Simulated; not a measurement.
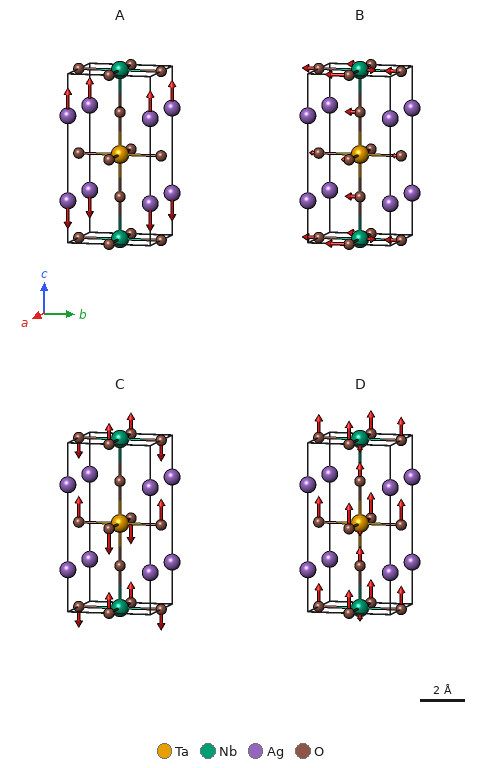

Four optical modes of a crystal of TaNbAg2O6 at the zone centre, in no order (one member of each degenerate set). The red arrows give the relative displacements of the atoms. Style: ball-and-stick. Shown: the cell of the calculation, slightly off an axis. Only the shorter bonds are drawn.

Level of theory: DFT PBEsol, scalar-relativistic, plane waves, PAW. Settings: plane-wave cutoff 420 eV; k-point mesh 8 × 8 × 4; occupations gaussian; smearing width 0.05 eV; no spin polarisation.

Frequencies are those without the non-analytic (LO–TO) term.

### Order them from the lowest to the highest frequency (imaginary ones first).

B (152i cm⁻¹), D (115i cm⁻¹), A (75 cm⁻¹), C (155 cm⁻¹). B, E_u: The Ta and Ag atoms hardly move; all motion is along b; it stretches short Nb–O bonds (1.98 Å); the kinetic energy is shared as O 64 %, Nb 36 %. D, A₂u: The O (2e) and O (2f) and O (2h) sublattices move against the Nb and Ta and Ag sublattices, along c; it stretches short Nb–O bonds (1.97 Å); the kinetic energy is shared as O 79 %, Ta 11 %, Nb 9 %, Ag 1 %. A, A₁g: The Ta and Nb and O (2f) and O (2e) atoms stay at rest; all motion is along c; atoms of one kind move against one another, with no net shift of any sublattice. C, B₂u: The Ta and Nb and Ag and O (2h) atoms stay at rest; all motion is along c; atoms of one kind move against one another, with no net shift of any sublattice.

The PBEsol phonon run behind this took 4.8 min on 2 threads of Arm Neoverse V1, with a peak memory of 1 GiB. Launch command: `dft run input.yaml --threads 2 --pin off --max-ram 5120MiB --backend cpu --events-out ev --progress --plain --runs-dir out`. The host was shared, and the program was a development build.
